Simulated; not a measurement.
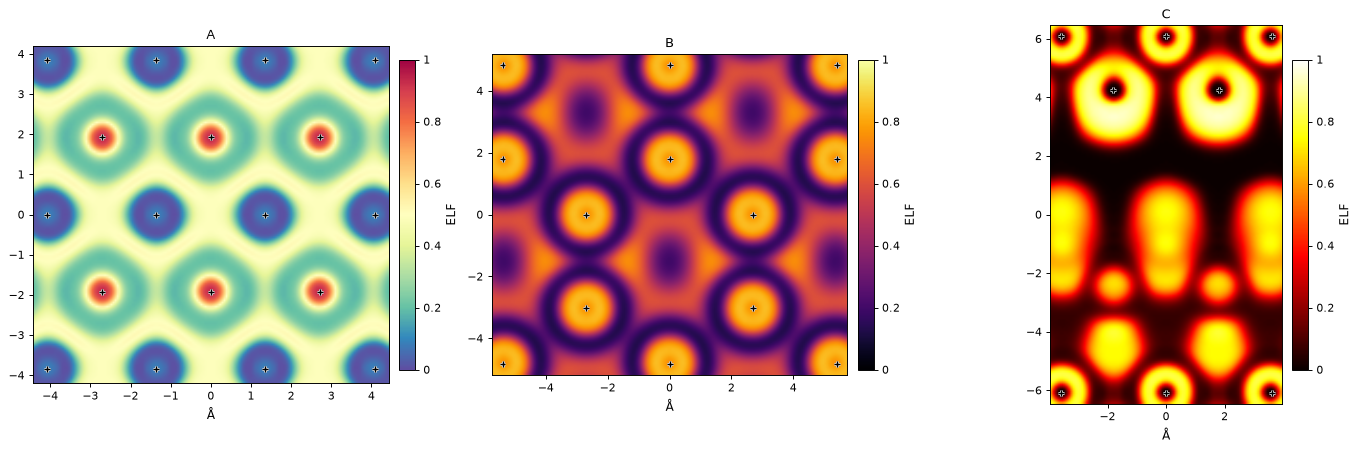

The electron localisation function of 3 systems, each on a plane through atoms (crosses mark nuclei in the plane).

Method: DFT PBEsol, scalar-relativistic, plane waves, PAW.

System 1: ZrS$_{3}$, the (101) plane of the conventional cell. Space group P2₁/m; a cell that goes back to a database of computed crystals (as listed there, or changed since), not necessarily the ambient phase.

System 2: Hf$_{2}$Si, the (110) plane of the conventional cell. Space group I4/mcm; a structure from a database of computed crystals, not necessarily the ambient phase; changed on purpose from its base cell (strain +0.050 along x and y, +0.050 along z, atoms carried along); computed pressure about −16 GPa in this cell.

System 3: AlCu, the (110) plane of the conventional cell. Space group Pm-3m; a structure from a database of computed crystals, not necessarily the ambient phase; changed on purpose from its base cell (strain -0.080 along x and y, -0.080 along z, atoms carried along); computed pressure about 57 GPa in this cell; computed without spin polarisation.

Question: Which map belongs to which system?

Answer: Panel A is system 3, AlCu: the plane holds Al and Cu. Al–Cu (2.36 Å): the ELF is about 0.40 at the midpoint. Panel B is system 2, Hf$_{2}$Si: the plane holds Hf. Hf–Hf (3.03 Å): the ELF is about 0.20 at the midpoint: no localised pair shows between them. Panel C is system 1, ZrS$_{3}$: the plane holds Zr and S. Zr–S (2.60 Å): the ELF peaks at about 0.85 in the valence shell of S, 0.8 Å from its nucleus, and is about 0.35 at the midpoint.

Cost: 3 timed runs behind this (PBEsol single point; inputs of 2 to 8 atoms) needed 8.8 to 90 s of wall time each, on 2 threads of AMD EPYC (Zen 3) or Arm Neoverse V2. Launch command: `dft run input.yaml --threads 2 --pin off --max-ram 5120MiB --backend cpu --events-out ev --progress --plain --runs-dir out`. The hosts were shared, so the times are rough. The program was a development build.
